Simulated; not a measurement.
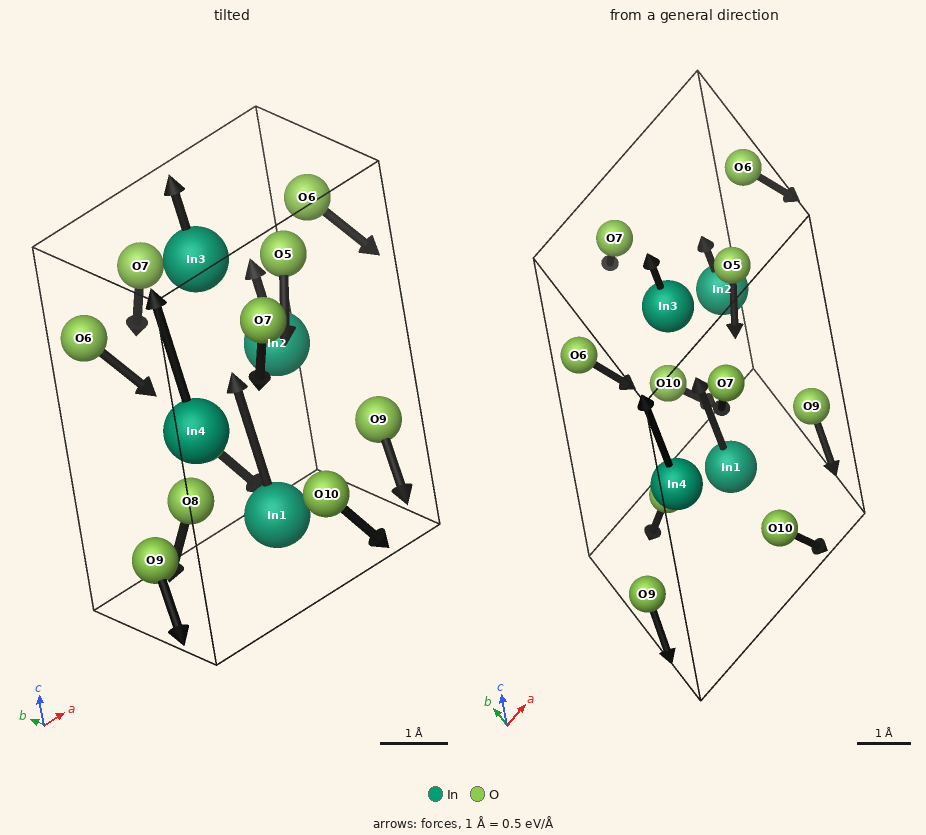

An orthographic spheres-only view of the structure, slightly off an axis and from a general direction. The cell (the run's own, in a reduced setting) is drawn as a box. The arrows are the computed forces on the atoms.

System: In₂O₃. Computational set-up: DFT r2SCAN, scalar-relativistic, plane waves, PAW, E_cut = 500 eV, k-points about 0.23 Å⁻¹ apart, Gaussian smearing of 0.05 eV, no spin polarisation.

Are the forces small enough to call this converged?

No. The atoms still feel forces of up to about 0.93 eV/Å, far above a usual threshold of 0.01 to 0.03 eV/Å.

Name the atom under the greatest force.

In1 and In4, about 0.93 eV/Å.

Origin of the cell: a structure as deposited in the Crystallography Open Database. The cell was then strained or its atoms displaced on purpose. It went into a calculation with the program.

Cost: the r2SCAN single point behind this (10 atoms in its input) took 9.7 s (wall time) on 2 threads of Intel Xeon 6975P-C (Granite Rapids), with a peak memory of 0.86 GiB. The host was shared, and the program was a development build.
